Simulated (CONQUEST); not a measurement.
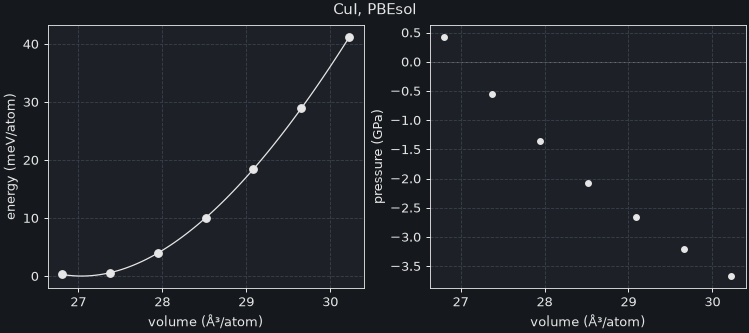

Method: DFT in numerical atomic orbitals with pseudopotentials, no spin polarisation; energies at scaled volumes of the given cell, shape and fractions fixed, counted from the fit's minimum, third-order Birch-Murnaghan fit (CONQUEST 1.3). Level: PBEsol.

k mesh 6×4×4; occupations Fermi–Dirac; smearing width 0.05 eV; potentials PseudoDojo NC PBEsol; program settings basis DZP, grid points 48,80,80.

The given structure:
```yaml
crystal:
  lattice:
    - [4.31000, 0.00000, 0.00000]
    - [0.00000, 7.09000, 0.00000]
    - [0.00000, 0.00000, 7.46514]
  atoms:
    - { symbol: I, position: [0.00000, 0.88500, 0.33333] }
    - { symbol: I, position: [0.50000, 0.88500, 0.83333] }
    - { symbol: I, position: [0.00000, 0.38500, 0.66667] }
    - { symbol: I, position: [0.50000, 0.38500, 0.16667] }
    - { symbol: Cu, position: [0.00000, 0.50000, 0.33333] }
    - { symbol: Cu, position: [0.50000, 0.50000, 0.83333] }
    - { symbol: Cu, position: [0.00000, 0.00000, 0.66667] }
    - { symbol: Cu, position: [0.50000, 0.00000, 0.16667] }
```

Energy and pressure against volume for CuI, space group P6_3mc (No. 186).

A third-order Birch–Murnaghan fit gives V0 = 27.04 Å³/atom, B0 = 44.5 GPa and B′ = 5.4. The energy rises from 0.29 meV/atom at volume 26.80 Å³/atom to 41.16 meV/atom at 30.23 Å³/atom. The pressure falls from 0.42 GPa at volume 26.80 Å³/atom to −3.67 GPa at 30.23 Å³/atom, and changes sign near 27.05 Å³/atom.

Limits of the calculation: the atomic fractions, and in a volume scan the shape, are frozen while scaling, which makes layered, chain and framework solids too stiff.

The PBEsol equation of state behind this took 22 min (wall time) on one thread of Intel Xeon at 2.5 GHz (Skylake/Cascade Lake). The host was shared with other jobs, which can slow a run.
